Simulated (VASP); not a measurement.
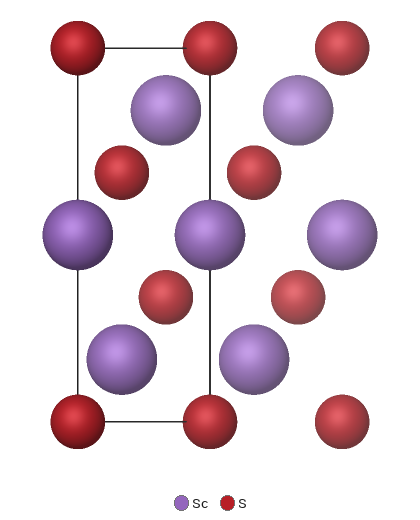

The picture looks along a close-packed row of the hexagonal mesh; [111] points upwards. Every atom sits on one of the three columns of the mesh; call them A, B, C in the order in which they first turn up. The box is the hexagonal cell of the face-centred cubic lattice. The sequence starts with the first layer at or above the cell's origin.

ScS (space group Fm-3m, No. 225): the geometry relaxed with VASP Kohn-Sham DFT of a periodic cell, revPBE, VASP PAW PBE potentials, recommended (VASP).

Q: Give the sequence of layers in one repeat, with element and column.

A: S(A) – Sc(B) – S(C) – Sc(A) – S(B) – Sc(C) (six layers in 9.11 Å).

Q: How are the S layers alone stacked?

A: S layers alone: ACB, the cubic close-packed type.

Q: Which positions between or in the S layers do the other atoms fill?

A: Sc: three octahedral sites (per hexagonal cell).

Time and hardware: the revPBE cell relaxation behind this (2 atoms in its input) took 23 s of wall time on one MPI rank of Intel Xeon 6975P-C (Granite Rapids). The command was `mpirun -np 1 vasp_std > vasp.out`. The host was shared, so the time is rough.
